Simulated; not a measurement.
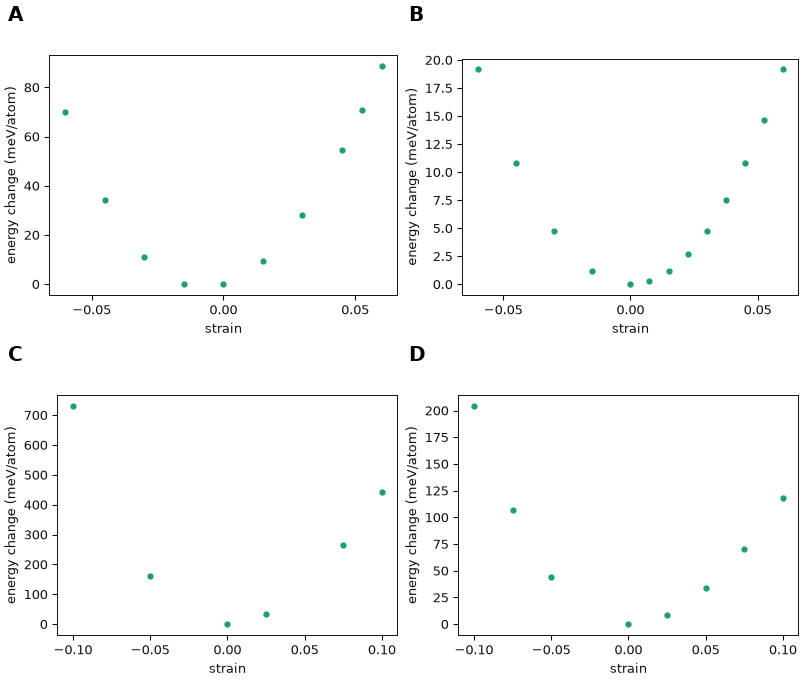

Each panel shows the energy change against strain for one of these solids: AlRu, Pm-3m (No. 221), 13.4 Å³/atom, strain pattern [0, 0, 0, 0, 1, 0]; Ta₄C₃, R3m (No. 160), 12.1 Å³/atom, strain pattern [1, 1, 0, 0, 0, 0]; TaN, P-6m2 (No. 187), 10.8 Å³/atom, strain pattern [0, 1, 0, 0, 0, 0]; WSe₂, P-6m2 (No. 187), 51.4 Å³/atom, strain pattern [1, 0, 0, 0, 0, 0].

How it was computed, with an electronic-structure code: homogeneous strain of a crystal along one Voigt pattern with engineering shear, fractional coordinates fixed, by plane-wave density functional theory with PAW datasets, free energies less that of the undisturbed cell, pressure positive in compression; scalar-relativistic. Level: PBEsol, no spin polarisation.

Question: Which panel belongs to which solid?

Answer: A is TaN (energy change from 0.00 meV/atom to 88.63 meV/atom); B is AlRu (energy change from 0.00 meV/atom to 19.17 meV/atom); C is Ta₄C₃ (energy change from 0 meV/atom to 730 meV/atom); D is WSe₂ (energy change from 0 meV/atom to 204 meV/atom).

For AlRu, limits of the calculation: reference crystal is not relaxed.

For TaN, limits of the calculation: reference crystal is not relaxed.

Run times: 33 of the runs behind this (PBEsol single point; inputs of 2 to 7 atoms) took 3.1 to 69 s of wall time each (median 43 s), on 1 to 2 threads of various Arm Neoverse and Intel Xeon processors. The hosts were shared, so the times are rough. The program was a development build.
